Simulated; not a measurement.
Read the following structure.

```xyz
9
Lattice="4.2466 0.0000 0.0000 -2.1233 3.6777 0.0000 0.0000 0.0000 17.6660" Properties=species:S:1:pos:R:3 pbc="T T T"
Ge    0.0000    0.0000    5.9436
Ge    0.0000    0.0000   11.7224
Sb    0.0000    2.4518    2.0211
Sb    2.1233    1.2259   15.6449
Te    0.0000    0.0000    0.0000
Te    0.0000    2.4518   13.8934
Te    2.1233    1.2259    3.7726
Te    0.0000    2.4518    7.3598
Te    2.1233    1.2259   10.3061
```

Give a crystallographic description of this input.

Answer. Its composition is Ge₂Sb₂Te₅. Space group P-3m1 (No. 164), lattice primitive hexagonal. There are 9 atoms in the cell: 2 Ge, 2 Sb, 5 Te. Each Ge has six Te in a distorted octahedral arrangement at 2.83 to 3.27 Å. The neighbours of Sb are six Te in an octahedral arrangement at 3.01 to 3.18 Å. Te takes three kinds of site: 1a with six Sb in a distorted octahedral arrangement at 3.18 Å; 2d with three Ge and three Sb in a distorted octahedral arrangement (3.27 Å to Ge, 3.01 Å to Sb); 2d with three Ge in a trigonal pyramidal arrangement at 2.83 Å. The contacts within bonding distance build Ge2Sb2Te5 layers parallel to (001).

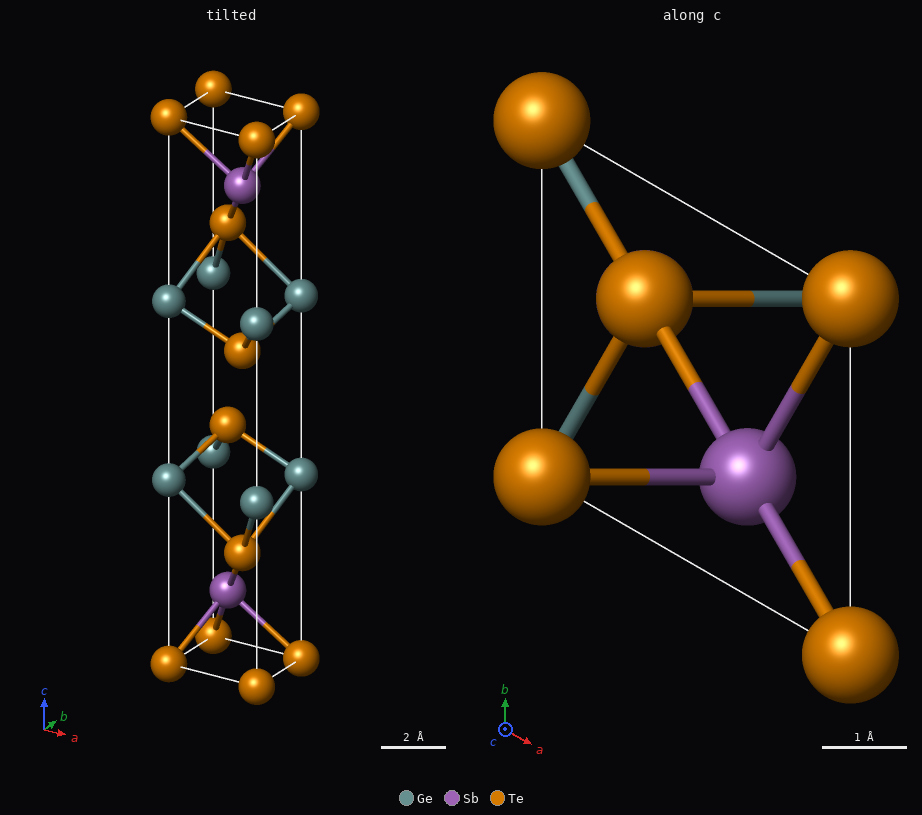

A ball-and-stick rendering, viewed slightly off an axis and along the c axis. Thin lines show the conventional unit cell, with boundary atoms drawn in all their periodic places.

The initial geometry was a structure listed in the Materials Project. It was relaxed at fixed volume with DFT PBE, scalar-relativistic, plane waves, PAW.

A run of the PBE fixed-volume relaxation behind this (9 atoms in its input) took 2.3 min of wall time on 2 threads of Intel Xeon Platinum 8375C (Ice Lake), with a peak memory of 1.1 GiB. The command was `dft run input.yaml --threads 2 --pin off --max-ram 5120MiB --backend cpu --events-out ev --progress --plain --runs-dir out`. The host was shared, and the program was a development build.
